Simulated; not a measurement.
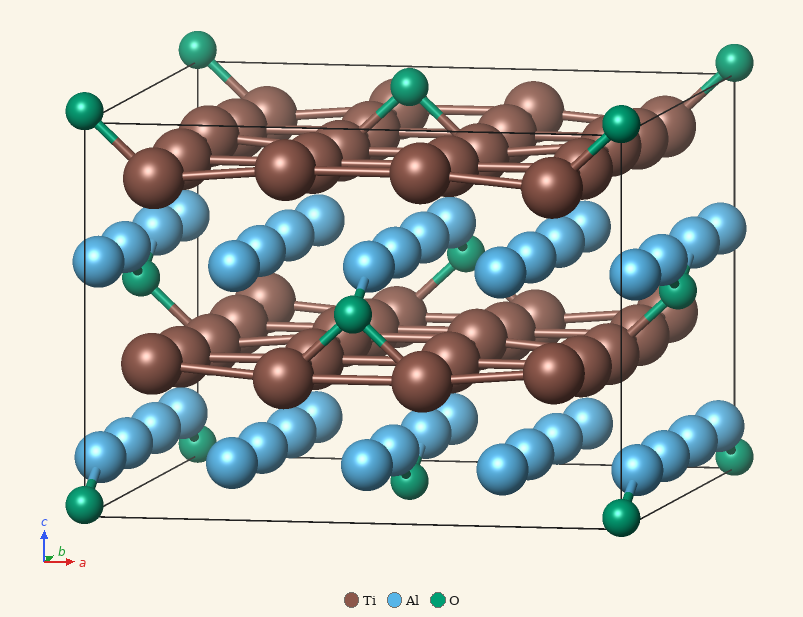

The crystal in a ball-and-stick representation, seen slightly off an axis. One conventional unit cell is framed, with atoms on its boundary repeated. Cell: a = 11.287 Å, b = 11.287 Å, c = 8.157 Å, α = 90.00°, β = 90.00°, γ = 90.00°.

Explain the picture.

Formula: Ti₈Al₈O. The lattice is face-centred orthorhombic and the space group Fmm2 (No. 42). One cell contains 32 Ti, 32 Al, 4 O, 68 atoms in all.

It goes back to a structure listed in the Materials Project, repeated into a supercell with a point defect put in. Later steps of the study changed the cell or its atoms. The program was used for an electronic-structure calculation on it.

Cost: the PBE path search behind this (17 atoms in its input) took 26 min of wall time on 4 threads of Intel Xeon at 2.5 GHz (Skylake/Cascade Lake), with a peak memory of 3 GiB. The host was shared, and the program was a development build.
